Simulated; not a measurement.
# Ba4Ti3AlO12: geometry relaxation (part 1 of 4)

Ba4Ti3AlO12 (defect cell, 20 atoms in the cell), computed with DFT, PBE, plane-wave PAW, default files, scalar-relativistic, spin-polarised.

The structure derives from an entry of the Crystallography Open Database. It belongs to a series of runs on one base structure; here: Al on a Ti site, charge +0, ions relaxed.

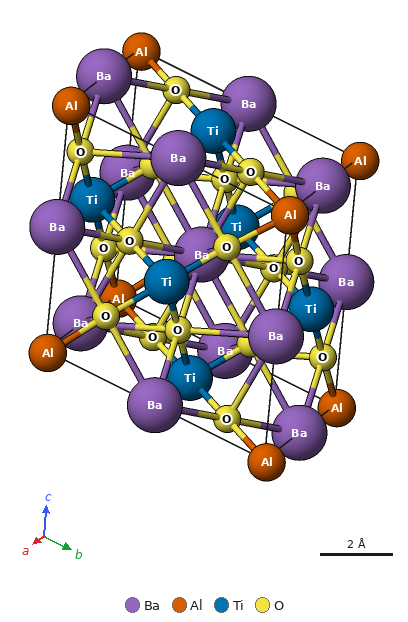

Fig. 1: The starting structure (ball-and-stick view of the cell of the calculation, seen slightly off an axis).

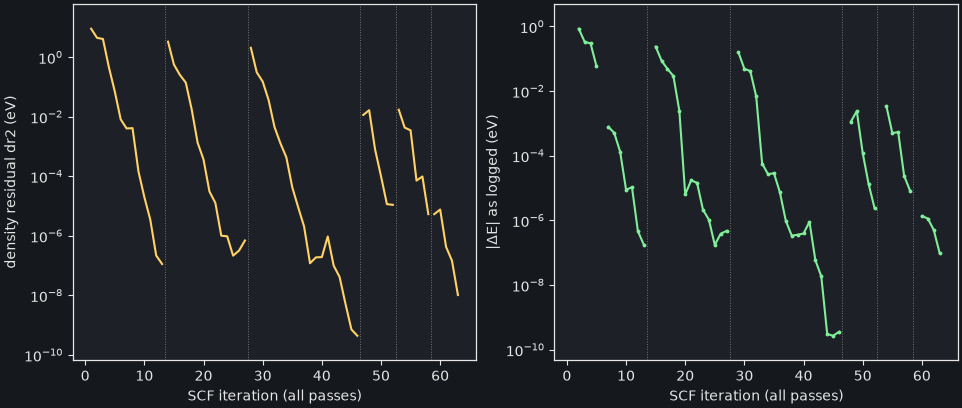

Fig. 2: Convergence of the self-consistent field: density residual dr2 and size of the energy change against the SCF iteration. The dotted lines part the SCF passes of the relaxation: geometry steps, rejected trials and re-solves on a re-selected basis. The 6 passes take 5 to 19 iterations each, 63 in all.

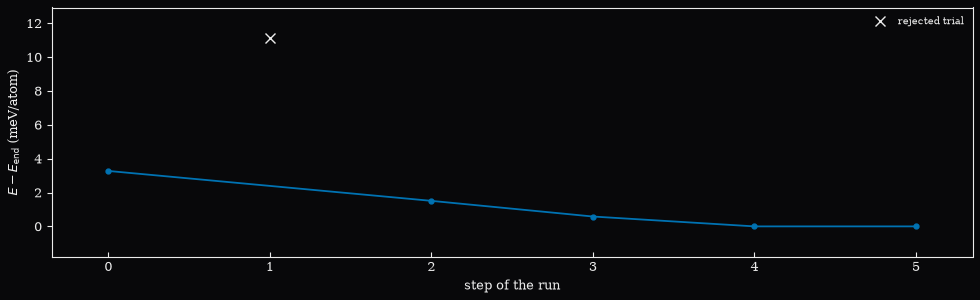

Fig. 3: Progress of the relaxation, step by step (the first geometry is step 0 here and step 1 in the log).

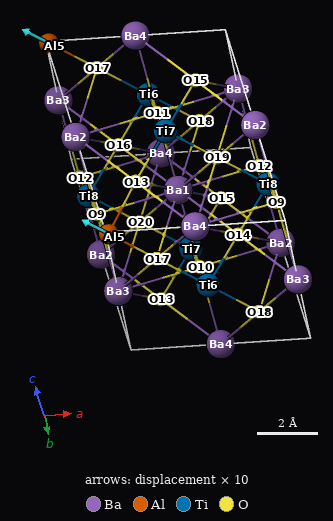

Fig. 4: The starting structure with the displacements as teal arrows, magnified 10 times (ball-and-stick view of the cell of the calculation, seen at an oblique angle). The largest move is that of Al5, 0.11 Å. By element the largest moves are Al 0.11 Å, Ti 0.01 Å, Ba 0.01 Å, O 0.01 Å. The lattice vectors keep their values. Among the contacts that change: Al5–O18 2.123 → 2.004 Å, Al5–O17 1.883 → 2.000 Å. Among the angles that change: O9–Al5–O12 173.1° → 179.9°, O9–Al5–O17 93.4° → 90.0°, O9–Al5–O18 86.6° → 90.0°. Over 5 geometry steps the energy falls by 3.3 meV per atom. The largest force component goes from 1.1 to 0.014 eV/Å. The line search rejected the trial step at point 1 (counted from 0) and went back. (Atoms are counted from 1 in the order of the input.)

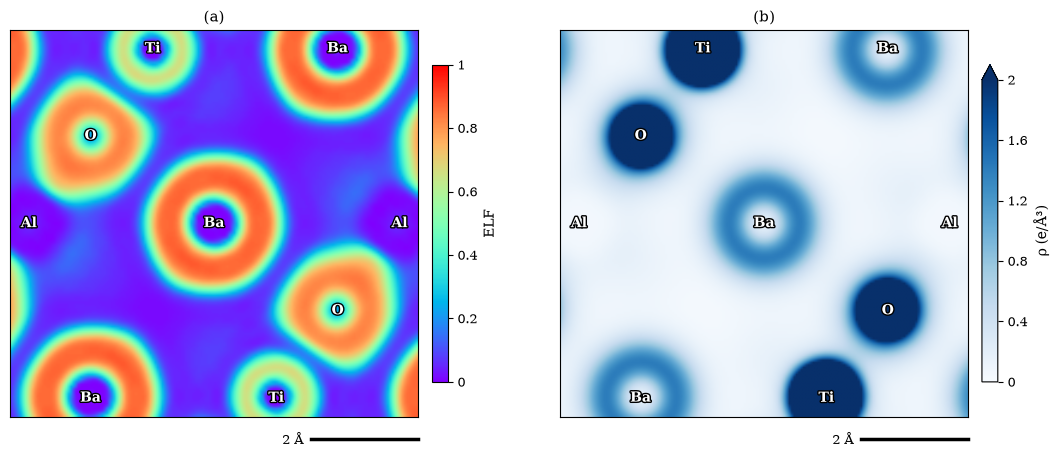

Fig. 5: (a) electron localisation function; (b) valence pseudo-density on the (010) plane of the calculation cell. Atoms in the plane: Ba, Al, Ti and O. Al–O (2.00 Å): ρ at the midpoint is about 0.47 e/Å³; the ELF is about 0.75 at the midpoint. Ti–O (2.00 Å): the density is about 0.63 e/Å³ at the midpoint; the ELF is about 0.20 at the midpoint. Ba–O (2.83 Å): the density is about 0.19 e/Å³ at the midpoint; the ELF is about 0.10 at the midpoint (ionic bonding with no shared pair). Away from the nuclei the density in this plane falls to 0.03 e/Å³ at its lowest. The strong features right at Ba and Ti lie inside the PAW spheres (semicore, d or f shells) and say nothing about bonding. The plotted fields are those of the smooth pseudo-waves, so they aren't physical inside the PAW spheres.

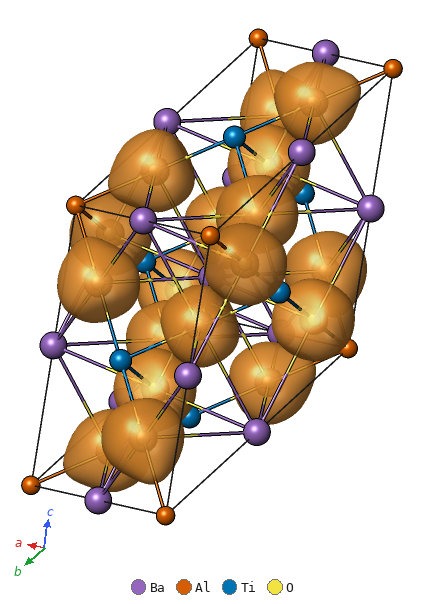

Fig. 6: Isosurface of the ELF at 0.65 (orange), seen at an oblique angle. Only the valence region is drawn (cores and ρ < 0.01 e/Å³ removed). Sticks mark near contacts. The outline is the calculation cell. Along the contacts the grid gives the following. Al–O (2.00 Å): the ELF is about 0.75 at the midpoint. Ti–O (2.00 Å): the ELF is about 0.20 at the midpoint.

The input and output of the run follow.

The input:
```yaml
crystal:
  lattice:
    - [-4.006, 4.006, 4.006]
    - [4.006, -4.006, 4.006]
    - [4.006, 4.006, -4.006]
  atoms:
    - { symbol: Ba, position: [0.5, 0.5, 0.5] }
    - { symbol: Ba, position: [0.0, 0.0, 0.5] }
    - { symbol: Ba, position: [0.0, 0.5, 0.0] }
    - { symbol: Ba, position: [0.5, 0.0, 0.0] }
    - { symbol: Al, position: [0.0149775337, 0.0149775337, 0.0], spin: 1.0 }
    - { symbol: Ti, position: [0.5, 0.5, 0.0] }
    - { symbol: Ti, position: [0.5, 0.0, 0.5] }
    - { symbol: Ti, position: [0.0, 0.5, 0.5] }
    - { symbol: O, position: [0.0, 0.25, 0.25] }
    - { symbol: O, position: [0.5, 0.75, 0.25] }
    - { symbol: O, position: [0.5, 0.25, 0.75] }
    - { symbol: O, position: [0.0, 0.75, 0.75] }
    - { symbol: O, position: [0.25, 0.0, 0.25] }
    - { symbol: O, position: [0.75, 0.5, 0.25] }
    - { symbol: O, position: [0.75, 0.0, 0.75] }
    - { symbol: O, position: [0.25, 0.5, 0.75] }
    - { symbol: O, position: [0.25, 0.25, 0.0] }
    - { symbol: O, position: [0.75, 0.75, 0.0] }
    - { symbol: O, position: [0.75, 0.25, 0.5] }
    - { symbol: O, position: [0.25, 0.75, 0.5] }
magnetization:
  spin_polarized: true
kpoints:
  mp_grid: { grid: [3, 3, 3] }
scf:
  occupations: { method: fermi_dirac, width: 0.01 }
hamiltonian:
  xc: pbe
  pseudopotentials: { kind: paw }
output:
  forces: true
  stress: true
  populations: true
  efg:
    quadrupole_moments_barn: { Ba: 0.236, Al: 0.1466, Ti: 0.247, O: -0.02558 }
    contact_densities: true
  write_density: true
  write_potential: true
  elf: true
  volumetric_format: npy
relax:
  f_tol: 0.03
  max_steps: 40
```

Launch command:
```bash
dft run input.yaml --threads 1 --pin off --max-ram 3072MiB --backend cpu --events-out ev --progress --plain --runs-dir out
```

The program's output:
```
Warning: output.stress: scf.convergence.dr2_threshold = 1e-7 eV (the SCF's general default) is looser than the 2e-9 eV advised for a printed stress (1e-10 eV for each atom of the cell: 20). What an SCF threshold leaves in a stress goes as its square root, and in the free energy as the threshold itself, and one threshold admits the most on a small cell: of the crystals measured, under no hybrid functional and no lock of the moments, on runs that ended without the residual-converged pass, on stresses that held no estimate of that error, the worst erred by over 100 MPa in a component at 1e-7 eV an atom and by under 5 at 1e-10. Every solve of this run answers to scf.convergence.dr2_threshold, and the tensor of one is reported: a single SCF on the reported geometry and on this run's grids (its basis.xc_grid and basis.ecutrho_ratio typed), with scf.convergence.dr2_threshold at 2e-9 eV or tighter, prints it and tightens no other solve. Else set scf.convergence.dr2_threshold to 2e-9 eV or tighter. The threshold is an SCF's pass mark: one that does not reach it within its budget of iterations ends unconverged, or closes short of it on a stop that the run arms, and scf.convergence.dr2_threshold's page says what that costs each kind of run
Ba: output.efg is read without spin–orbit coupling, which moves field gradients at and beside such atoms by some per cent and up to a factor of two; PAW files take it under magnetization.noncollinear and magnetization.spin_orbit
Engine: dft, aarch64-unknown-linux-gnu
Pseudopotentials: kind: paw
Pseudopotential: Ba, paw, valence charge 10, recommended cutoff 420 eV (normal), Ba.paw
Pseudopotential: Al, paw, valence charge 3, recommended cutoff 420 eV (normal), Al.paw
Pseudopotential: Ti, paw, valence charge 12, recommended cutoff 420 eV (normal), Ti.paw
Pseudopotential: O, paw, valence charge 6, recommended cutoff 420 eV (normal), O.paw
Functional definition: PBE
  parameter kappa = 0.804
  parameter beta = 0.06672455060314922
  exchange = pbe_x(kappa = kappa, mu = beta*pi^2/3)
  correlation = pbe_c(beta = beta)
Crystal: 20 atoms, lattice volume = 257.154 Å³
Basis set: ecut = 420 eV, 5017 PW (Γ), exchange–correlation on 96×96×96 points (8 copies of the dense FFT grid, shifted against one another)
Bands: 96, of which v1, the nominal top of the filled ones, is band 76 counted from 1 (75 counted from 0)
Symmetry: 8 space group operations
Space group: I4mm (ITA 107), of the structure as read, at distance tolerance 6.4e-5 Å
Magnetic group: BNS 107.227 (UNI 887), of the structure as read, at distance tolerance 6.4e-5 Å
k-points: 6 of 27 (time reversal used)
Non-local potential: Ba, projectors of the file, l = 0: 3, l = 1: 2, l = 2: 2, l = 3: 2
Non-local potential: Al, projectors of the file, l = 0: 2, l = 1: 2, l = 2: 1
Non-local potential: Ti, projectors of the file, l = 0: 3, l = 1: 2, l = 2: 3, l = 3: 1
Non-local potential: O, projectors of the file, l = 0: 2, l = 1: 2, l = 2: 1
PAW form: soft (Blöchl's): semilocal exchange-correlation on the pseudo side does not see the compensation charge
PAW one-centre angular grid: Ba, 194 points (default); XC on 64 Gauss nodes
PAW one-centre angular grid: Al, 110 points (default); XC on 64 Gauss nodes
PAW one-centre angular grid: Ti, 590 points (default); XC on 64 Gauss nodes
PAW one-centre angular grid: O, 110 points (default); XC on 64 Gauss nodes
Initial density: superposition of atomic densities (chi_scale 0.1, normalization cell, long waves kept (reshape's long-wave potential 0.02 eV rms))
Starting moments: Σ|m| = 1 μB on 1 of 20 sites
Initial wavefunctions: pseudopotential atomic-orbital guess
Functional: x = pbe(κ = 0.804, μ = 0.2195149727645171), c = pbe(β = 0.06672455060314922)
SCF iter   1: F=—  HF=-38674.562592 eV  |F-HF|=—  |Δ(HF+E_count)|=         —  Δρ=2.66e-2 (↑2.66e-2 ↓2.55e-2)  dr2=9.06e0  dr2_m=2.96e-2  M=0.202 μB ∫|m|=0.251 μB  β_m=0.30  ethr=3.10e-3  ⟨swp⟩=5.3  Hψ=4720  notcnv=0  defer=62
Mixer restart at iter 1: flushing history
preconditioner: auto → Resta (q_TF=auto, 2.497 Å⁻¹)  ε∞=5.7  [insulator: Δε(μ)=0.033 eV  Ē_g=11.626 eV  σ=0.010 eV  W_gap=0.62  n_scr=78 (ndim 8)  ℏωp=25.3 eV  f_vac=0.000  D(μ)=15.21/eV (n_scr^D=140)  ε∞_Penn≈5.7]
spin=Collinear: Resta preconditioning applied to the charge; magnetization (m = ρ↑ − ρ↓) channel mixes plain (no charge-response kernel on spin).
SCF iter   2: F=—  HF=-38673.709764 eV  |F-HF|=—  |Δ(HF+E_count)|=   8.53e-1  Δρ=1.80e-2 (↑1.80e-2 ↓1.67e-2)  dr2=4.47e0  dr2_m=1.65e-2  M=0.093 μB ∫|m|=0.162 μB  β_m=0.59  ethr=3.10e-3  ⟨swp⟩=2.7  Hψ=1498  notcnv=0  defer=132
SCF iter   3: F=—  HF=-38673.373686 eV  |F-HF|=—  |Δ(HF+E_count)|=   3.36e-1  Δρ=1.74e-2 (↑1.74e-2 ↓1.67e-2)  dr2=4.09e0  dr2_m=1.35e-3  M=-0.050 μB ∫|m|=0.087 μB  β_m=0.49  ethr=2.96e-3  ⟨swp⟩=3.0  Hψ=1936  notcnv=0  defer=132
SCF iter   4: F=—  HF=-38673.075484 eV  |F-HF|=—  |Δ(HF+E_count)|=   2.98e-1  Δρ=6.47e-3 (↑6.47e-3 ↓6.15e-3)  dr2=4.62e-1  dr2_m=5.08e-4  M=0.019 μB ∫|m|=0.039 μB  β_m=0.47  ethr=2.71e-3  ⟨swp⟩=2.0  Hψ=1690  notcnv=0  defer=132
SCF iter   5: F=—  HF=-38673.016475 eV  |F-HF|=—  |Δ(HF+E_count)|=   5.90e-2  Δρ=2.59e-3 (↑2.59e-3 ↓2.36e-3)  dr2=7.07e-2  dr2_m=2.27e-4  M=-0.008 μB ∫|m|=0.025 μB  β_m=0.52  ethr=3.06e-4  ⟨swp⟩=2.0  Hψ=1736  notcnv=0  defer=138
SCF iter   6: F=—  HF=-38673.012019 eV  |F-HF|=—  |Δ(HF+E_count)|=         —  Δρ=9.73e-4 (↑9.73e-4 ↓9.13e-4)  dr2=8.16e-3  dr2_m=7.32e-5  M=-0.015 μB ∫|m|=0.020 μB  β_m=0.52  ethr=4.68e-5  ⟨swp⟩=2.0  Hψ=1766  notcnv=0  defer=138
Mixer restart at iter 6: flushing history
SCF iter   7: F=—  HF=-38673.012805 eV  |F-HF|=—  |Δ(HF+E_count)|=   7.86e-4  Δρ=7.88e-4 (↑6.94e-4 ↓7.88e-4)  dr2=4.04e-3  dr2_m=2.08e-5  M=-0.021 μB ∫|m|=0.023 μB  β_m=0.56  ethr=5.40e-6  ⟨swp⟩=2.0  Hψ=2056  notcnv=0  defer=138
SCF iter   8: F=—  HF=-38673.013315 eV  |F-HF|=—  |Δ(HF+E_count)|=   5.10e-4  Δρ=6.33e-4 (↑6.33e-4 ↓5.24e-4)  dr2=4.14e-3  dr2_m=1.59e-5  M=-0.015 μB ∫|m|=0.018 μB  β_m=0.51  ethr=2.68e-6  ⟨swp⟩=2.0  Hψ=1957  notcnv=0  defer=138
SCF iter   9: F=—  HF=-38673.013182 eV  |F-HF|=—  |Δ(HF+E_count)|=   1.33e-4  Δρ=1.31e-4 (↑1.15e-4 ↓1.31e-4)  dr2=1.46e-4  dr2_m=1.45e-6  M=-0.018 μB ∫|m|=0.022 μB  β_m=0.48  ethr=2.68e-6  ⟨swp⟩=2.0  Hψ=1616  notcnv=0  defer=138
SCF iter  10: F=—  HF=-38673.013191 eV  |F-HF|=—  |Δ(HF+E_count)|=   8.84e-6  Δρ=5.45e-5 (↑5.17e-5 ↓5.45e-5)  dr2=1.99e-5  dr2_m=9.17e-7  M=-0.018 μB ∫|m|=0.022 μB  β_m=0.62  ethr=9.67e-8  ⟨swp⟩=2.0  Hψ=1700  notcnv=0  defer=138
SCF iter  11: F=—  HF=-38673.013201 eV  |F-HF|=—  |Δ(HF+E_count)|=   1.06e-5  Δρ=2.02e-5 (↑2.02e-5 ↓1.96e-5)  dr2=3.49e-6  dr2_m=2.13e-7  M=-0.018 μB ∫|m|=0.022 μB  β_m=0.57  ethr=1.32e-8  ⟨swp⟩=2.0  Hψ=1899  notcnv=0  defer=138
SCF iter  12: F=—  HF=-38673.013202 eV  |F-HF|=—  |Δ(HF+E_count)|=   4.62e-7  Δρ=9.70e-6 (↑9.70e-6 ↓6.59e-6)  dr2=2.18e-7  dr2_m=9.34e-8  M=-0.018 μB ∫|m|=0.022 μB  β_m=0.73  ethr=2.31e-9  ⟨swp⟩=7.5  Hψ=7737  notcnv=0
SCF iter  13: F=-38673.013202 eV  HF=-38673.013202 eV  |F-HF|=6.57e-8  |Δ(HF+E_count)|=   1.77e-7  Δρ=5.30e-6 (↑4.70e-6 ↓5.30e-6)  dr2=1.13e-7  dr2_m=3.21e-8  M=-0.018 μB ∫|m|=0.022 μB  ethr=1.45e-10  ⟨swp⟩=7.1  Hψ=6442  notcnv=0
SCF 1 converged in 13 iterations: F = -38673.013202 eV  dr2 = 1.13e-7
  greatest PAW one-centre occupation: 0.999 electrons in one spin orbital (limit 2), on the Ti atom at site 5 (counted from 0), in its partial waves of l = 0
relax step   1: F+E_penalty+E_count = -38673.01320177 eV  Δ(F+E_penalty+E_count) = +0.000e0 eV  max|allowed force component| = 1.138e0 eV/Å  Δτ_max = 0.0000 Å  (13 SCF iters, dr2 threshold 2.25e-5 eV, accepted)
Initial density: handed on by an earlier stage of this run
Starting moments: Σ|m| = 1 μB on 1 of 20 sites; this step starts from the density that it was given
Initial wavefunctions: those handed on with the density
iter 1 solved again at ethr=2.19e-3 eV; its pass at ethr=3.10e-3 eV (dr2=3.31e0 eV) is discarded
```

Timing: the run behind this (20 atoms in its input) took 6.9 min (wall time) on one thread of Arm Neoverse V1, with a peak memory of 0.81 GiB. The host was shared with other jobs. The program was a development build.
